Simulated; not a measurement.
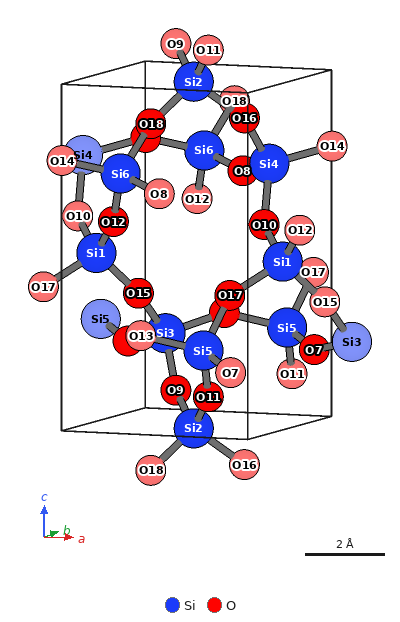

*The input geometry (ball-and-stick view of the cell of the calculation, seen slightly off an axis; neighbours outside the cell are drawn fainter; atoms are numbered from 1 in the order of the input). An atom can appear more than once, as a periodic image.*

Near neighbours in the periodic cell (some may lie outside the picture): Si has 4 O at 1.55 to 1.71 Å; O has 2 Si at 1.55 to 1.71 Å.

# SiO2: single-point calculation

System: SiO2 (P1, 18 atoms in the cell).
Method: DFT PBE, scalar-relativistic, plane waves, PAW, no spin polarisation.

The structure derives from a Materials Project entry. It belongs to a series of runs on one base structure; here: last frame at 300 K on a finer mesh. Figures and captions count atoms from 1; the log counts them from 0 in places.

## The input
```yaml
crystal:
  lattice:
    - [2.552688964, -4.4213869816, 0.0]
    - [0.0, 0.0, 5.5850467967]
    - [-7.6580668921, -4.4213869816, 0.0]
  atoms:
    - { symbol: Si, position: [0.0297079396, 0.3513344265, 0.4906171036] }
    - { symbol: Si, position: [0.5364397622, 0.3862819588, 0.9949805713] }
    - { symbol: Si, position: [0.2460679675, 0.6963904599, 0.2415380832] }
    - { symbol: Si, position: [0.8049125285, 0.6914203599, 0.7447616702] }
    - { symbol: Si, position: [0.7478511685, 0.0316180178, 0.2482346965] }
    - { symbol: Si, position: [0.3054721008, 0.0269545284, 0.7482153537] }
    - { symbol: O, position: [0.9778975893, 0.8439311233, 0.2027093036] }
    - { symbol: O, position: [0.5754648041, 0.8877277333, 0.7057115687] }
    - { symbol: O, position: [0.3571108085, 0.5724079452, 0.0881303296] }
    - { symbol: O, position: [0.8437451323, 0.5431085587, 0.5801687336] }
    - { symbol: O, position: [0.6967921334, 0.2035062341, 0.1021587869] }
    - { symbol: O, position: [0.2002521, 0.1749785036, 0.597129138] }
    - { symbol: O, position: [0.4818591187, 0.8741402102, 0.295016536] }
    - { symbol: O, position: [0.0743572832, 0.8414541011, 0.7922256136] }
    - { symbol: O, position: [0.1893622282, 0.4982830072, 0.3687013781] }
    - { symbol: O, position: [0.7467294789, 0.5237401251, 0.8864776483] }
    - { symbol: O, position: [0.8226065128, 0.1796639008, 0.3992765802] }
    - { symbol: O, position: [0.3693189683, 0.2450125416, 0.8790061915] }
basis:
  ecutwfc: 420
kpoints:
  mp_grid: { grid: [6, 4, 4] }
hamiltonian:
  xc: pbe
scf:
  occupations: { method: fermi_dirac, width: 0.0259 }
output:
  forces: true
  stress: true
  eigenvalues: true
  populations: true
```

Hardware: 4 threads of Arm Neoverse V2, 24 GiB of memory available, shared host.

Launch command:
```bash
dft run input.yaml --threads 4 --pin off --max-ram 9216MiB --backend cpu --events-out ev --progress --plain --runs-dir out
```

## Output
```
Engine: dft, aarch64-unknown-linux-gnu
Pseudopotentials: kind: paw
Pseudopotential: Si, paw, valence charge 4, recommended cutoff 420 eV (normal), Si.paw
Pseudopotential: O, paw, valence charge 6, recommended cutoff 420 eV (normal), O.paw
Functional definition: PBE
  parameter kappa = 0.804
  parameter beta = 0.06672455060314922
  exchange = pbe_x(kappa = kappa, mu = beta*pi^2/3)
  correlation = pbe_c(beta = beta)
Crystal: 18 atoms, lattice volume = 252.141 Å³
Basis set: ecut = 420 eV, 4931 PW (Γ), exchange–correlation on 72×80×120 points (8 copies of the dense FFT grid, shifted against one another)
Bands: 66, of which v1, the nominal top of the filled ones, is band 48 counted from 1 (47 counted from 0)
Symmetry: 1 space group operations
Space group: P1 (ITA 1), of the structure as read, at distance tolerance 6.3e-5 Å
k-points: 52 of 96 (time reversal used)
Non-local potential: Si, projectors of the file, l = 0: 2, l = 1: 2, l = 2: 2
Non-local potential: O, projectors of the file, l = 0: 2, l = 1: 2, l = 2: 1
PAW form: soft (Blöchl's): semilocal exchange-correlation on the pseudo side does not see the compensation charge
PAW one-centre angular grid: Si, 110 points (default); XC on 64 Gauss nodes
PAW one-centre angular grid: O, 110 points (default); XC on 64 Gauss nodes
Initial density: superposition of atomic densities (neutral atoms: chi_scale 0, normalization atom), corrected by the library's trained network
Initial wavefunctions: pseudopotential atomic-orbital guess
Functional: x = pbe(κ = 0.804, μ = 0.2195149727645171), c = pbe(β = 0.06672455060314922)
SCF iter   1: F=—  HF=-10643.653482 eV  |F-HF|=—  |Δ(HF+E_count)|=         —  Δρ=1.74e-3  dr2=4.79e-3  ethr=1.77e-3  ⟨swp⟩=6.8  Hψ=16974  notcnv=0  defer=294
preconditioner: auto → Resta (q_TF=auto, 2.323 Å⁻¹)  ε∞=3.0  [insulator: Δε(μ)=5.302 eV  Ē_g=16.398 eV  σ=0.026 eV  W_gap=1.00  n_scr=48 (ndim 8)  ℏωp=22.9 eV  f_vac=0.186  D(μ)=0.00/eV (n_scr^D=0)  ε∞_Penn≈3.0]
SCF iter   2: F=—  HF=-10643.656289 eV  |F-HF|=—  |Δ(HF+E_count)|=   2.81e-3  Δρ=6.66e-4  dr2=4.90e-4  ethr=4.99e-6  ⟨swp⟩=2.2  Hψ=6450  notcnv=0  defer=651
SCF iter   3: F=—  HF=-10643.657176 eV  |F-HF|=—  |Δ(HF+E_count)|=   8.87e-4  Δρ=2.60e-4  dr2=1.14e-4  ethr=5.10e-7  ⟨swp⟩=2.8  Hψ=5741  notcnv=0  defer=651
SCF iter   4: F=—  HF=-10643.657374 eV  |F-HF|=—  |Δ(HF+E_count)|=   1.99e-4  Δρ=5.78e-5  dr2=7.77e-6  ethr=1.18e-7  ⟨swp⟩=2.0  Hψ=4646  notcnv=0  defer=651
SCF iter   5: F=—  HF=-10643.657208 eV  |F-HF|=—  |Δ(HF+E_count)|=   1.66e-4  Δρ=3.17e-5  dr2=2.09e-6  ethr=8.09e-9  ⟨swp⟩=2.0  Hψ=5232  notcnv=0  defer=651
SCF iter   6: F=—  HF=-10643.657209 eV  |F-HF|=—  |Δ(HF+E_count)|=   3.29e-7  Δρ=8.18e-6  dr2=1.70e-7  ethr=2.18e-9  ⟨swp⟩=2.0  Hψ=4685  notcnv=0  defer=651
SCF iter   7: F=-10643.657209 eV  HF=-10643.657209 eV  |F-HF|=9.55e-9  |Δ(HF+E_count)|=   1.55e-7  Δρ=2.31e-6  dr2=1.49e-8  ethr=1.04e-10  ⟨swp⟩=13.3  Hψ=18257  notcnv=0
SCF 1 converged in 7 iterations: F = -10643.657209 eV  dr2 = 1.49e-8
  greatest PAW one-centre occupation: 0.862 electrons in one spin orbital (limit 2), on the O atom at site 14 (counted from 0), in its partial waves of l = 0
SCF converged after 7 iterations
Free energy (F): -10643.657209 eV
Harris-Foulkes:  -10643.657209 eV  (|F-HF|=9.55e-9)
Internal energy: -10643.657209 eV  (E = F + TS)
E sigma→0 (E₀):  -10643.657209 eV
Fermi energy:    4.417844 eV
--- Per-component energies (eV) ---
  E_band       = -495.442133
  E_kinetic    = 2405.755246
  E_local      = -6370.869965  (includes V_loc(G=0)·N_el)
  E_nonlocal   = 718.114906
  E_hartree    = 2314.072361
  E_xc         = -1222.075888
  E_vxc        = -1418.039017  (∫ρ·V_xc dr)
  E_paw        = -4986.541579  (= ΣΔE_a)
  E_vpaw       = -458.580476  (= ΣTr[D̂ρ^β])
  E_aug_tail   = 0.030954  (compensation charges beyond the density's cutoff)
  E_ewald      = -3502.143244
  E_smearing   = -0.000000  (= −TS)
  E_closure    = 0.000000  (closes the sum)
  Σ components = -10643.657209   (vs F -10643.657209, Δ=0.00e0)
--- Forces (eV/Å), atoms counted from 1 ---
  atom   1  Si    -1.40383085     1.09588675    -0.97051409
  atom   2  Si    -0.06023097    -1.39458689     0.79539353
  atom   3  Si     0.69875426    -0.22677296     0.93300197
  atom   4  Si     1.81441834     0.02237656     0.63791353
  atom   5  Si    -0.97322766     0.56058289    -0.68600007
  atom   6  Si     0.08548392     0.08067876     1.94012302
  atom   7  O      0.30262507    -0.36906831    -0.24799761
  atom   8  O     -0.47310378    -0.08930305    -0.15126197
  atom   9  O     -0.05143927     0.25901327    -0.17506496
  atom  10  O     -1.55754534    -1.08391948     0.59210543
  atom  11  O     -0.43871850    -0.53714847    -0.18803190
  atom  12  O     -0.18089578    -0.82065310     0.04988011
  atom  13  O      0.35555621    -0.28401443     0.73584683
  atom  14  O     -0.15285763     0.22751139    -0.29656109
  atom  15  O      1.00037274    -0.75654250     0.28207775
  atom  16  O     -0.37126490    -0.41413027     0.16123889
  atom  17  O      0.23125239     0.02685295     0.05809200
  atom  18  O      1.17467400     3.70325770    -3.47026514
  max |Σ_I F_I| component: 2.38e-5 eV/Å
--- Stress (GPa, compression-positive) ---
       -0.598429      -0.159704       1.423899
       -0.159704      -1.132799      -0.846219
        1.423897      -0.846223      -1.350822
  P = ⅓ Tr σ = -1.0274 GPa (-10.274 kbar)
--- Band table (eV; the first three rows and the last of 52) ---
  k-point 0: bands = ["-17.6087", "-17.1371", "-16.8337", "-16.2777", "-16.1600", "-16.0415", "-15.7427", "-15.6957", "-15.6494", "-15.4293", "-15.4136", "-15.2937", "-6.9070", "-6.8176", "-6.7012", "-5.8562", "-4.4300", "-3.9371", "-3.8642", "-3.7932", "-3.6759", "-3.5462", "-3.4333", "-2.9421", "-1.3290", "-1.2727", "-1.1543", "-1.1208", "-1.0930", "-0.9105", "-0.7096", "-0.6006", "-0.4289", "-0.2759", "-0.0962", "0.0171", "0.0765", "0.1563", "0.5298", "0.6196", "0.6620", "0.7395", "0.8321", "1.2491", "1.2867", "1.3454", "1.4960", "1.7002", "7.0487", "9.0521", "9.7979", "10.2395", "10.4954", "10.5397", "10.8238", "10.9574", "11.1132", "11.2326", "11.3524", "12.0182", "12.2043", "12.4751", "12.6885", "13.0661", "13.3831", "13.5144"]
  k-point 1: bands = ["-17.5686", "-17.2660", "-16.6964", "-16.3018", "-16.1852", "-16.0377", "-15.7441", "-15.6940", "-15.6511", "-15.4343", "-15.4158", "-15.2895", "-6.8894", "-6.7903", "-6.6446", "-6.0330", "-4.2988", "-3.9516", "-3.8625", "-3.8050", "-3.6774", "-3.5879", "-3.3724", "-3.0113", "-1.4125", "-1.2354", "-1.1530", "-1.0797", "-1.0641", "-0.8483", "-0.6971", "-0.6092", "-0.4078", "-0.2411", "-0.1629", "-0.0223", "0.0463", "0.1383", "0.5175", "0.6374", "0.6839", "0.7710", "0.7974", "1.2673", "1.3354", "1.3596", "1.4383", "1.6616", "7.2651", "8.5797", "9.9511", "10.2306", "10.5010", "10.6002", "10.8650", "11.0041", "11.1002", "11.3024", "11.4399", "11.8686", "12.1649", "12.2347", "12.6674", "13.0384", "13.5987", "13.6796"]
  k-point 2: bands = ["-17.4814", "-17.4092", "-16.5628", "-16.3608", "-16.2035", "-16.0351", "-15.7456", "-15.6923", "-15.6528", "-15.4390", "-15.4175", "-15.2857", "-6.8738", "-6.7869", "-6.4445", "-6.3165", "-4.1183", "-4.0265", "-3.8669", "-3.7862", "-3.7105", "-3.6199", "-3.2732", "-3.1192", "-1.4388", "-1.2949", "-1.1167", "-1.0405", "-1.0077", "-0.8655", "-0.5817", "-0.5305", "-0.4624", "-0.3240", "-0.1800", "-0.0507", "0.0192", "0.1210", "0.5072", "0.6491", "0.6617", "0.7099", "1.0244", "1.1249", "1.3411", "1.4103", "1.4482", "1.6038", "7.7549", "7.9326", "10.0030", "10.2144", "10.5291", "10.5860", "10.9215", "11.0205", "11.2463", "11.3694", "11.5822", "11.6954", "11.9554", "12.0844", "12.6999", "12.9532", "13.7061", "13.8991"]
  k-point 51: bands = ["-17.2505", "-17.1129", "-16.7384", "-16.6054", "-16.2901", "-16.1872", "-15.7307", "-15.7129", "-15.6064", "-15.4845", "-15.4140", "-15.3126", "-6.8133", "-6.7396", "-5.8094", "-5.7230", "-4.9600", "-4.7725", "-3.8300", "-3.7309", "-3.5010", "-3.3966", "-3.2909", "-3.0900", "-1.5221", "-1.4973", "-1.4342", "-1.3350", "-0.7624", "-0.7189", "-0.6247", "-0.5037", "-0.4180", "-0.4084", "0.1454", "0.2086", "0.2960", "0.3997", "0.4058", "0.4853", "0.7063", "0.8256", "0.8809", "1.0138", "1.0813", "1.1840", "1.3931", "1.4618", "9.5356", "9.6509", "10.0306", "10.2335", "10.5961", "10.7323", "10.8424", "11.0572", "11.1704", "11.3527", "11.6807", "11.7284", "12.0359", "12.1969", "12.3411", "12.4001", "12.7341", "12.8659"]
--- Löwdin populations: 18 sites ---
  site symbol       q [e]
     0     Si      2.2061
     1     Si      2.1943
     2     Si      2.2017
     3     Si      2.2193
     4     Si      2.2178
     5     Si      2.2175
     6      O      6.7897
     7      O      6.7765
     8      O      6.7913
     9      O      6.7793
    10      O      6.7913
    11      O      6.7880
    12      O      6.7918
    13      O      6.7841
    14      O      6.7938
    15      O      6.7865
    16      O      6.7902
    17      O      6.7973
  spilling = 0.013369 (of n_electrons = 96.000000)
```

## File populations.tsv
```
# site	symbol	l	j	q
# orbitals = lowdin
# n_electrons = 96.000000
# spilling = 0.013369
0	Si	0_3S	-	0.686620
0	Si	1_3P	-	1.519436
1	Si	0_3S	-	0.675823
1	Si	1_3P	-	1.518520
2	Si	0_3S	-	0.688197
2	Si	1_3P	-	1.513545
3	Si	0_3S	-	0.703797
3	Si	1_3P	-	1.515477
4	Si	0_3S	-	0.696983
4	Si	1_3P	-	1.520845
5	Si	0_3S	-	0.705000
5	Si	1_3P	-	1.512508
6	O	0_2S	-	1.599904
6	O	1_2P	-	5.189759
7	O	0_2S	-	1.603629
7	O	1_2P	-	5.172893
8	O	0_2S	-	1.593504
8	O	1_2P	-	5.197826
9	O	0_2S	-	1.626096
9	O	1_2P	-	5.153243
10	O	0_2S	-	1.595755
10	O	1_2P	-	5.195513
11	O	0_2S	-	1.595898
11	O	1_2P	-	5.192066
12	O	0_2S	-	1.611658
12	O	1_2P	-	5.180117
13	O	0_2S	-	1.605730
13	O	1_2P	-	5.178339
14	O	0_2S	-	1.579694
14	O	1_2P	-	5.214137
15	O	0_2S	-	1.594598
15	O	1_2P	-	5.191942
16	O	0_2S	-	1.603277
16	O	1_2P	-	5.186890
17	O	0_2S	-	1.596588
17	O	1_2P	-	5.200728
```

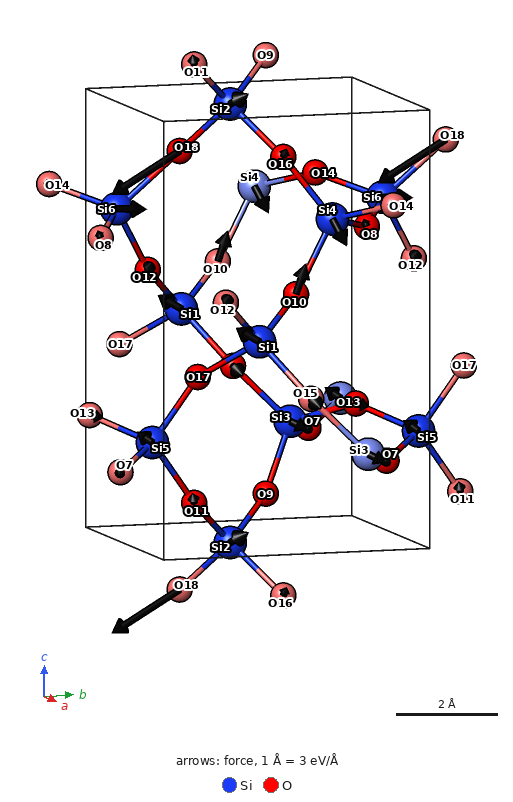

*Forces on the atoms as black arrows (ball-and-stick view of the cell of the calculation, seen slightly off an axis; neighbours outside the cell are drawn fainter; atoms are numbered from 1 in the order of the input); the smallest are left out.*

The largest act on O18 (5.21 eV/Å); Si1 (2.03 eV/Å); O10 (1.99 eV/Å); Si6 (1.94 eV/Å), among others. The geometry is not a stationary point of this energy.

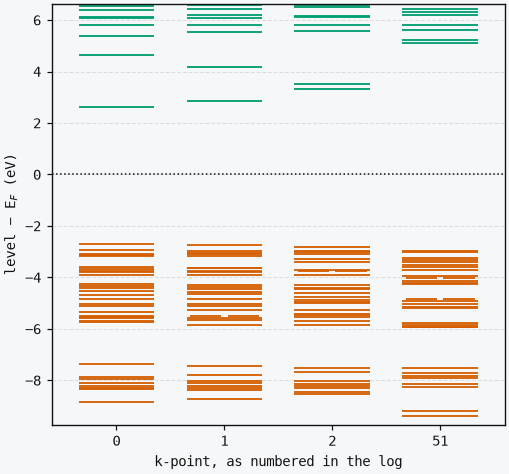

*Kohn–Sham levels near the Fermi level (dotted) at the few k-points that the log prints; levels within 0.02 eV of each other stand side by side.*

Among these points the highest filled and lowest empty levels are 5.35 eV apart; the gap on the full mesh, 5.31 eV, has an edge at a point that isn't printed.

## Results in brief

| quantity | value |
| --- | --- |
| outcome | converged |
| space group (tolerance 0.01 Å) | P1 (1) |
| electrons treated | 96 |
| free energy | −10643.6572 eV |
| Fermi energy | 4.418 eV |
| gap on the k-point mesh | 5.31 eV |
| pressure | −1.03 GPa |
| largest force (length of the vector) | 5.209 eV/Å |
| wall time | 27 s (CPU time 1.8 min) |
| peak memory | 0.82 GiB |
